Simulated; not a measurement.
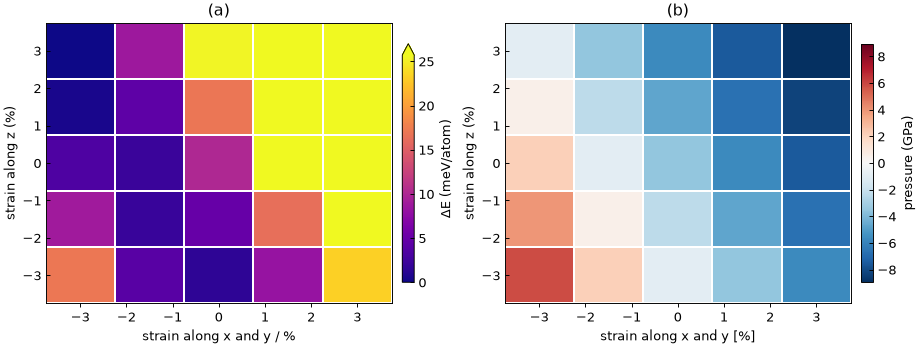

Ag (Im-3m, No. 229; 1 atom in the cell). The cell is strained homogeneously, by one strain along x and y and another along z, with fractional coordinates fixed (x, y and z along the cube axes). Coordinates scanned: (1) strain along x and y; (2) strain along z. The grid has 5 × 5 points. Points are written as (first, second). Energies: meV/atom, counted from the lowest grid point. The reference cell is the one listed in the database, not relaxed at this level. These are results of DFT r2SCAN, scalar-relativistic, plane waves, PAW, not measurements. Settings: cutoff 500 eV, k-mesh 20×20×20, gaussian smearing 0.15 eV, no spin polarisation.

Panel (a) is the energy and panel (b) the computed pressure on the same grid.

Drawn: one coloured cell a grid point, one colour for all values above the top of the scale.

**How does the pressure vary over the map, and what is it at the lowest grid point?**

It runs from −9.0 GPa at (3.0 %, 3.0 %) to 5.9 GPa at (−3.0 %, −3.0 %). At the lowest grid point, (−3.0 %, 3.0 %), it is −0.9 GPa. That point lies on the edge of the scan.
